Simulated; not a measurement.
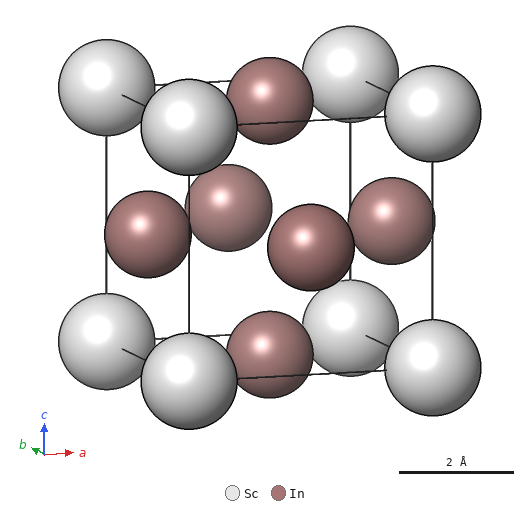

The figure gives a spheres-only picture of the atoms, viewed slightly off an axis. Atoms at the boundary of the simulation cell (the box) are drawn once for each face, edge or corner they touch.

The input file of the run:
```yaml
crystal:
  lattice:
    - [4.5371753393, 0.0, 0.0]
    - [0.0, 4.5371753393, 0.0]
    - [0.0, 0.0, 4.5371753393]
  atoms:
    - { symbol: Sc, position: [0.0, 0.0, 0.0] }
    - { symbol: In, position: [0.0, 0.5, 0.5] }
    - { symbol: In, position: [0.5, 0.0, 0.5] }
    - { symbol: In, position: [0.5, 0.5, 0.0] }
basis:
  ecutwfc: 420
kpoints:
  mp_grid: { grid: [10, 10, 10] }
  band_path:
    path:
      - [[0.0, 0.0, 0.0], [0.0, 0.5, 0.0], [0.5, 0.5, 0.0], [0.0, 0.0, 0.0], [0.5, 0.5, 0.5], [0.0, 0.5, 0.0]]
      - [[0.5, 0.5, 0.5], [0.5, 0.5, 0.0]]
    npoints: 14
hamiltonian:
  xc: pbe
scf:
  occupations: { method: gaussian, width: 0.1 }
  n_extra_bands: 10
output:
  forces: true
  stress: true
  eigenvalues: true
  populations: true
  dos: { projected: true, de: 0.02, nscf_kmesh: { grid: [15, 15, 15] } }
  bader: true
  write_density: true
  write_potential: true
  elf: true
  volumetric_format: npy
```
Run as:
```sh
dft run input.yaml --threads 1 --pin off --max-ram 2560MiB --backend cpu --events-out ev --progress --plain --runs-dir out
```

Setup: unnamed code, DFT PBE, scalar-relativistic, plane waves, PAW; plane-wave cutoff 420 eV, the zone sampled with 10×10×10 points, Gaussian smearing of 0.1 eV, no spin polarisation.

**State the Bader charges by element.**

Sc +1.27 e; In -0.42 e.

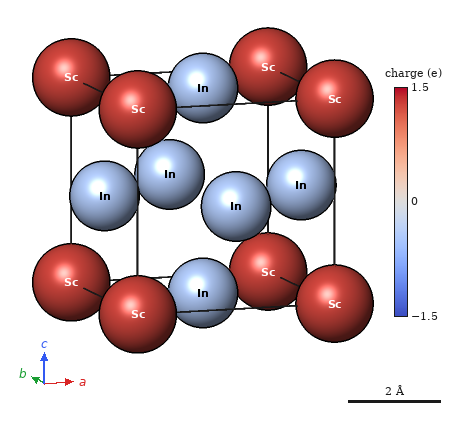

The atoms coloured by those charges.

The starting point was a structure as deposited in the Crystallography Open Database. Earlier steps of the study may have refined or changed the cell and positions. A calculation with the program used it as input.

Timing: the PBE single point behind this (4 atoms in its input) took 42 s on one thread of Arm Neoverse V1, with a peak memory of 0.5 GiB. The host was shared with other jobs. The program was a development build.
